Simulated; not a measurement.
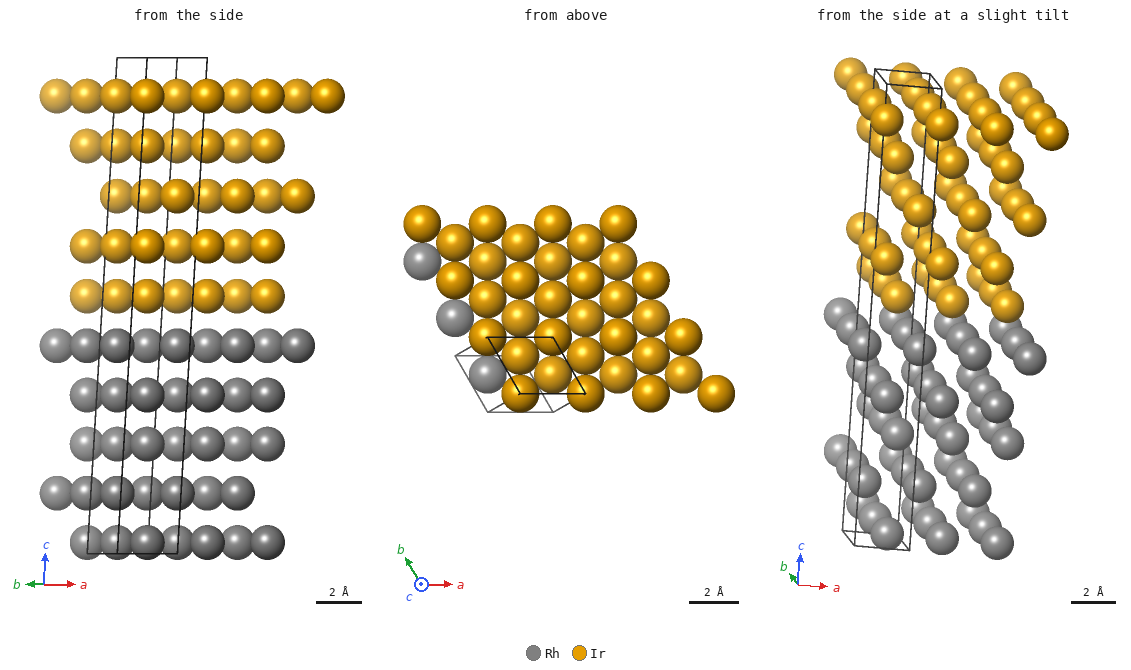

A spheres-only picture of a periodic stack of two materials, seen from the side, from above and from the side at a slight tilt; the box is the simulation cell in a reduced setting, and 3×3 cells are drawn in the plane (a layer on the cell's face shows at both ends).

**Name the layers and the planes on which they meet.**

Rh (1 1 1) (Fm-3m, 5 atoms) and Ir (1 1 1) (Fm-3m, 5 atoms).

**Give the in-plane cell and the period of the stack.**

The in-plane vectors are 2.67 and 2.67 Å long, those of Rh, to which Ir is strained; the stack repeats after 22.1 Å.

The atoms and the stacking vector were relaxed with the program, DFT PBEsol, scalar-relativistic, plane waves, PAW, the in-plane cell held. The two parents, named as they started, are listed structures, not always the stable forms, and thin layers can change their stacking on relaxation.

The PBEsol cell relaxation behind this (10 atoms in its input) took 3.7 min of wall time on 2 threads (processor not recorded). Command: `dft run input.yaml --threads 2 --pin off --max-ram 6144MiB --backend cpu --events-out ev --progress --plain --runs-dir out`. The program was a development build.
